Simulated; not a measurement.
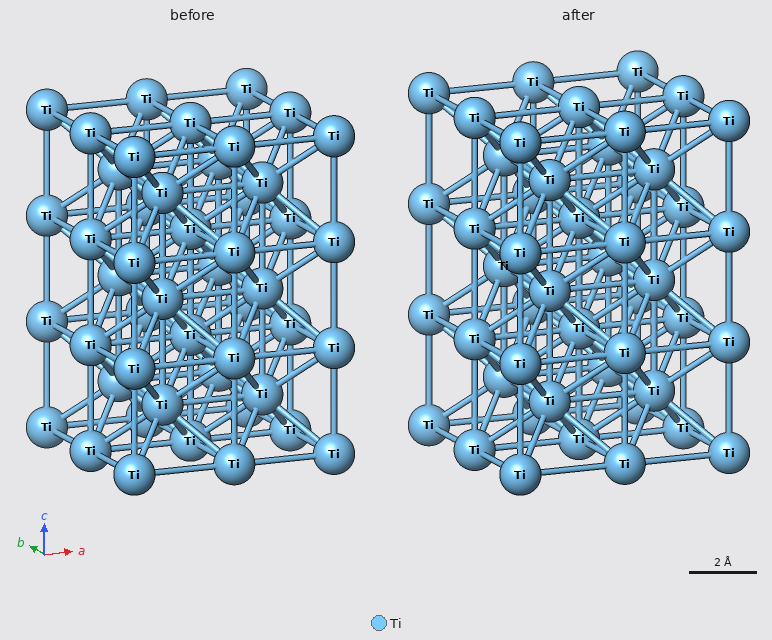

Left: a symmetric starting cell of Ti. Right: the same structure after one change, at the same scale. The picture is a ball-and-stick view of the conventional cell (2 times the calculation's cell), repeated 2 × 2 × 3 with one cell outlined, seen slightly off an axis. Lengths and directions refer to the drawn axes.

Method: DFT PBEsol, scalar-relativistic, plane waves, PAW. (plane-wave cutoff 420 eV; k-point mesh 18 × 18 × 18; occupations gaussian; smearing width 0.1 eV; no spin polarisation)

Question: What was changed?

Answer: All lengths are scaled by +4.5 % (volume +14.2 %), the atoms keeping their fractional coordinates. No relaxation follows. The starting cell wasn't computed here and needn't be at equilibrium, so the pressure needn't be due to the change alone.

Question: And its effect?

Answer: Near-neighbour distances before and after: Ti–Ti 3.282 → 3.431 Å, Ti–Ti 2.842 → 2.971 Å. The space group stays Im-3m (No. 229). The pressure is −16.0 GPa (not all of it need come from the change, since the unchanged cell can be under pressure at this level too). All forces vanish by symmetry.

Time and hardware: the PBEsol single point behind this needed 2.3 s on one thread (processor not recorded). The program was a development build.
